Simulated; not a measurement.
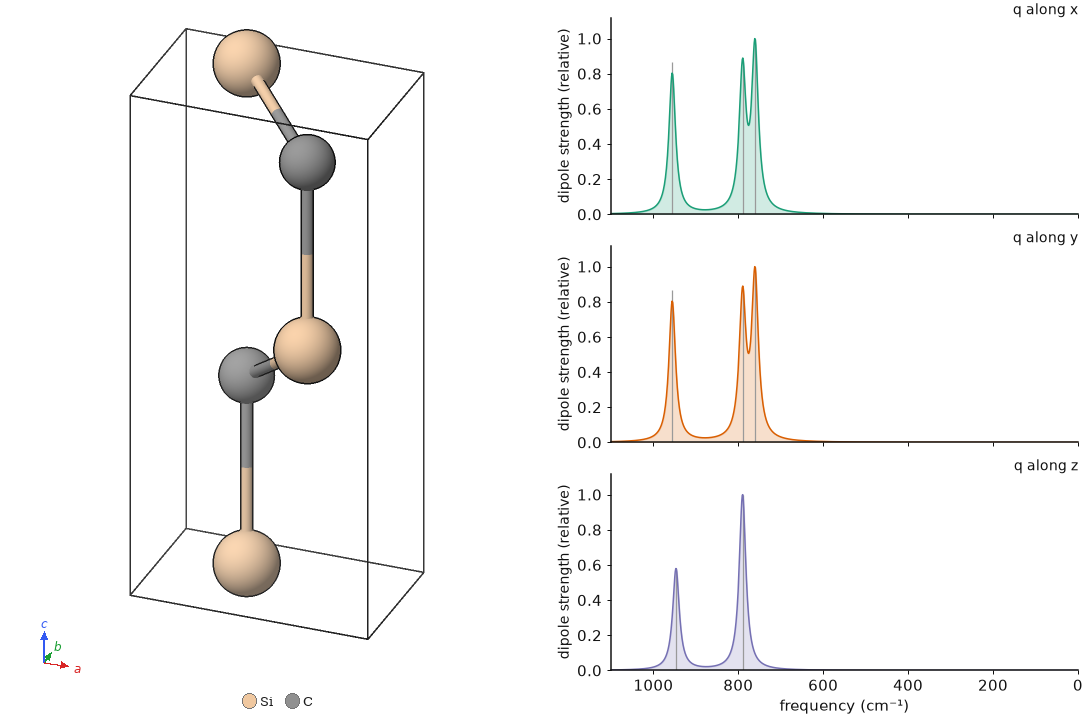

The figure shows the polar optical modes, transverse and longitudinal, for each direction of approach to the zone centre for SiC, space group P6_3mc (No. 186). Lines are broadened by Lorentzians of 19 cm⁻¹ full width; each panel is scaled to its strongest line. The conventional cell is drawn beside the plot.

Structure:
```xyz
4
Lattice="3.0759 0.0000 0.0000 -1.5380 2.6638 0.0000 0.0000 0.0000 5.0478" Properties=species:S:1:pos:R:3 pbc="T T T"
Si    0.0000    1.7759    0.0232
Si    1.5380    0.8879    2.5470
C     0.0000    1.7759    1.9202
C     1.5380    0.8879    4.4441
```

How it was computed, with an electronic-structure code: optical phonons of an insulator on the approach to the zone centre along x, y and z with the field of polar modes, imaginary frequencies are negative; plane waves with PAW datasets. Level: PBEsol, no spin polarisation.

```
    setting    value
wave cutoff   420 eV
     k mesh  12×12×6
occupations    fixed
   pressure    0 GPa
```

Where do the polar lines stronger than 2 % of the strongest lie for each direction?

Along x the polar lines lie at 760.6, 789.9, 955.6 cm⁻¹; along y the polar lines lie at 760.6, 789.9, 955.6 cm⁻¹; along z the polar lines lie at 789.9, 946.7 cm⁻¹.

The computed values:

```json
{"at": "x", "frequency (cm⁻¹)": "253.3", "degeneracy": "2", "dipole strength ((D/Å)²/amu)": "0"}
{"at": "x", "frequency (cm⁻¹)": "590.5", "degeneracy": "1", "dipole strength ((D/Å)²/amu)": "0"}
{"at": "x", "frequency (cm⁻¹)": "756.6", "degeneracy": "2", "dipole strength ((D/Å)²/amu)": "0"}
{"at": "x", "frequency (cm⁻¹)": "760.6", "degeneracy": "1", "dipole strength ((D/Å)²/amu)": "45.5"}
{"at": "x", "frequency (cm⁻¹)": "789.9", "degeneracy": "1", "dipole strength ((D/Å)²/amu)": "39.4"}
{"at": "x", "frequency (cm⁻¹)": "825.5", "degeneracy": "1", "dipole strength ((D/Å)²/amu)": "0"}
{"at": "x", "frequency (cm⁻¹)": "955.6", "degeneracy": "1", "dipole strength ((D/Å)²/amu)": "39.4"}
{"at": "y", "frequency (cm⁻¹)": "253.3", "degeneracy": "2", "dipole strength ((D/Å)²/amu)": "0"}
{"at": "y", "frequency (cm⁻¹)": "590.5", "degeneracy": "1", "dipole strength ((D/Å)²/amu)": "0"}
{"at": "y", "frequency (cm⁻¹)": "756.6", "degeneracy": "2", "dipole strength ((D/Å)²/amu)": "0"}
{"at": "y", "frequency (cm⁻¹)": "760.6", "degeneracy": "1", "dipole strength ((D/Å)²/amu)": "45.5"}
{"at": "y", "frequency (cm⁻¹)": "789.9", "degeneracy": "1", "dipole strength ((D/Å)²/amu)": "39.4"}
{"at": "y", "frequency (cm⁻¹)": "825.5", "degeneracy": "1", "dipole strength ((D/Å)²/amu)": "0"}
{"at": "y", "frequency (cm⁻¹)": "955.6", "degeneracy": "1", "dipole strength ((D/Å)²/amu)": "39.4"}
{"at": "z", "frequency (cm⁻¹)": "253.3", "degeneracy": "2", "dipole strength ((D/Å)²/amu)": "0"}
{"at": "z", "frequency (cm⁻¹)": "590.5", "degeneracy": "1", "dipole strength ((D/Å)²/amu)": "0"}
{"at": "z", "frequency (cm⁻¹)": "756.6", "degeneracy": "2", "dipole strength ((D/Å)²/amu)": "0"}
{"at": "z", "frequency (cm⁻¹)": "789.9", "degeneracy": "2", "dipole strength ((D/Å)²/amu)": "78.8"}
{"at": "z", "frequency (cm⁻¹)": "825.5", "degeneracy": "1", "dipole strength ((D/Å)²/amu)": "0"}
{"at": "z", "frequency (cm⁻¹)": "946.7", "degeneracy": "1", "dipole strength ((D/Å)²/amu)": "45.5"}
```

Timing: the PBEsol phonon run behind this took 9.6 min of wall time on one thread of AMD EPYC 7R43 (Zen 3), with a peak memory of 1.6 GiB. Command: `dft run input.yaml --threads 1 --pin off --max-ram 4096MiB --backend cpu --events-out ev --progress --plain --runs-dir out`. The host was shared, so the time is rough. The program was a development build.
